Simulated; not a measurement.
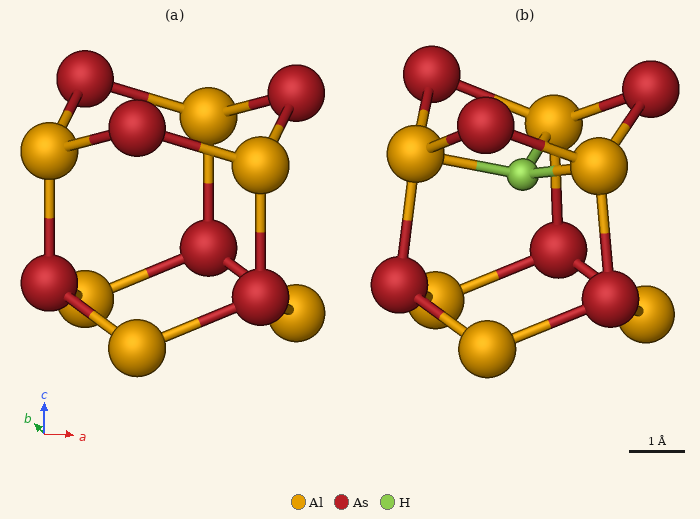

Left: perfect AlAs. Right: the same region with one point defect, after relaxing the atoms in a supercell of 72 sites. The picture is a ball-and-stick view of the atoms within 3.8 Å of one point, seen slightly off an axis.

Level of theory: DFT PBE, scalar-relativistic, plane waves, PAW. Settings: plane-wave cutoff 420 eV; k-point mesh 1 × 1 × 1; occupations gaussian; smearing width 0.01 eV; no spin polarisation. The cell is small and the k-mesh coarse, so the numbers are rough. A uniform background neutralises the charged cell. The axes drawn are those of the host's conventional cell.

Q: Which defect is it?

A: An extra hydrogen atom is put between the host's atoms (an interstitial).

The charge state of the cell is −1.

Q: What does the relaxation do around it?

A: The H atom starts with 3 Al at 2.62 Å, 6 As at 2.67 to 3.08 Å around its place and ends with 3 Al at 2.09 Å. Of the host's atoms, an aluminium atom moves furthest from its site, by 0.32 Å.

Wall-clock times, where recorded: PBE single point (72 atoms), 17 s on 4 threads of Arm Neoverse V1; PBE relaxation (73 atoms), 56 s on 4 threads of virtual AMD Turin (Zen 5). The times give a sense of scale, and aren't a controlled comparison. The machines were shared, so the times are rough. The program was a development build.
